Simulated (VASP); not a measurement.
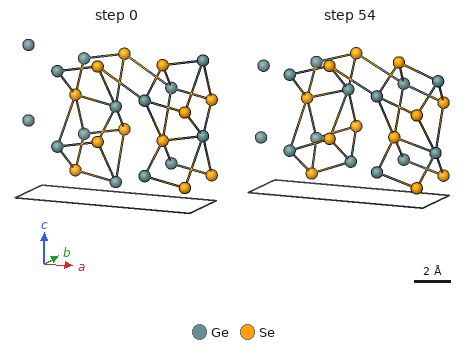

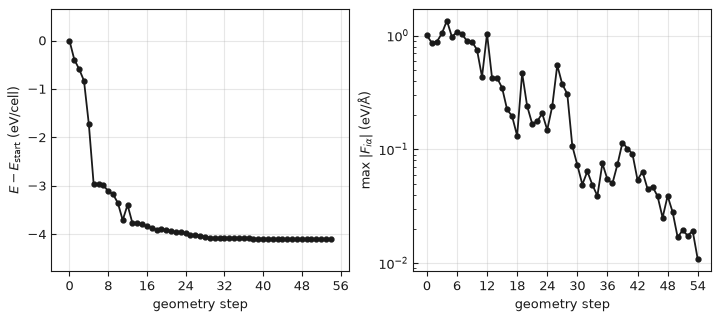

First and last geometry of a relaxation of a slab of composition GeSe, with the history of the run. A ball-and-stick model of the cell of the calculation, outlined in the plane, without the vacuum (origin shifted), seen slightly off an axis.

The run lets the atoms move in a fixed cell.

Theory: Kohn-Sham DFT of a periodic cell, PBEsol, VASP PAW PBE potentials, recommended (VASP).

Input
```
SYSTEM = GeSe
ALGO = Normal ; DIPOL = 0.5 0.5 0.500
EDIFF = 1E-6 ; EDIFFG = -0.015
ENCUT = 520 ; GGA = PS
IBRION = 2 ; IDIPOL = 3
ISIF = 2 ; ISMEAR = 0
KPAR = 4 ; LASPH = .TRUE.
LCHARG = .FALSE. ; LDIPOL = .TRUE.
LREAL = .FALSE. ; LWAVE = .FALSE.
NELM = 80 ; NSW = 100
PREC = Accurate ; SIGMA = 0.05
```

Launched with:
```bash
cat potpaw_PBE.64/Ge_d/POTCAR potpaw_PBE.64/Se/POTCAR > POTCAR
mpirun -np 8 vasp_std > vasp.out
```

Read the history and describe the run.

It converged. The largest moves relative to the structure's centre, 1.20 Å, are those of Ge atoms. Largest moves by element: Ge 1.20 Å, Se 0.27 Å. The lattice vectors keep their values. Some distances before and after: Ge–Se 3.294 → 2.572 Å, Ge–Se 2.582 → 3.180 Å, Ge–Se 2.538 → 2.643 Å, Ge–Se 3.384 → 3.304 Å. Bond angles that change, for instance: Ge–Se–Ge 103.6° → 85.2°, Ge–Se–Ge 103.6° → 88.6°, Se–Ge–Se 90.8° → 95.4°. Over 54 geometry steps the energy falls by 4.103 eV per cell of the calculation. Largest force component: 1 eV/Å at the start, 0.011 eV/Å at the end.

Time and hardware: the PBEsol relaxation behind this (16 atoms in its input) took 76 min of wall time on 8 MPI ranks of Intel Xeon 6975P-C (Granite Rapids). The host was shared with other jobs.
